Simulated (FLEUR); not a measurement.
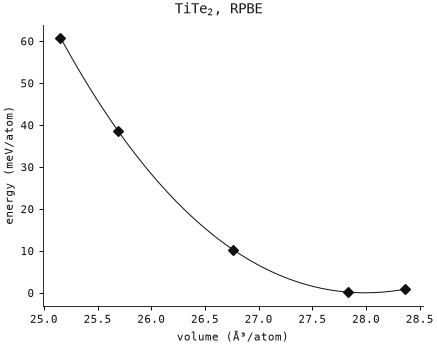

Plotted: energy against volume for TiTe₂, space group P-3m1 (No. 164).

Starting cell:
```cif
data_structure
_symmetry_space_group_name_H-M 'P 1'
_symmetry_Int_Tables_number 1
_cell_length_a 3.7770
_cell_length_b 3.7770
_cell_length_c 6.4980
_cell_angle_alpha 90.000
_cell_angle_beta 90.000
_cell_angle_gamma 120.000
_cell_volume 80.28
loop_
_atom_site_label
_atom_site_type_symbol
_atom_site_fract_x
_atom_site_fract_y
_atom_site_fract_z
_atom_site_occupancy
Te1 Te 0.33333 0.66667 0.73720 1
Te2 Te 0.66667 0.33333 0.26280 1
Ti1 Ti 0.00000 0.00000 0.00000 1
```

How it was computed, with FLEUR MaX-R8.1 (later development tree): all-electron LAPW DFT, no spin polarisation; energies at scaled volumes of the given cell, shape and fractions fixed, counted from the fit's minimum, third-order Birch-Murnaghan fit. Level: RPBE.

| setting | value |
| --- | --- |
| k mesh | 8×8×4 |
| occupations | Fermi–Dirac |
| smearing width | 0.05 eV |
| potentials | all electron |
| program settings | basis FLAPW, kmax 4.3 1/bohr |

This calculation gives: equilibrium volume 27.99 Å³/atom and bulk modulus 56.6 GPa.

Now the level changes from RPBE to r2SCAN. Predict the effect.

The equilibrium volume falls from 27.99 to 27.14 Å³/atom (−3.0 %) and the bulk modulus rises from 56.6 to 65.7 GPa (+16 %).

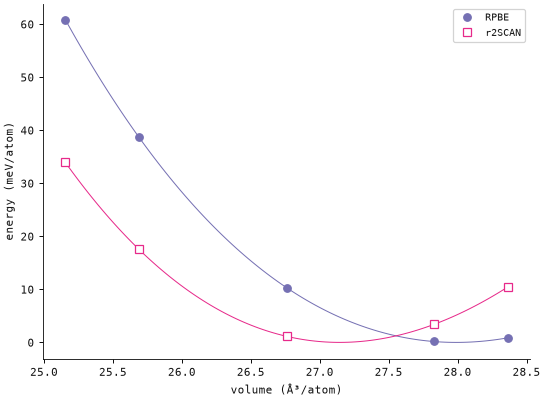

The two results together.

For both, limits of the calculation: the atomic fractions, and in a volume scan the shape, are frozen while scaling, which makes layered, chain and framework solids too stiff.

V0 and the bulk modulus come from third-order Birch–Murnaghan fits.
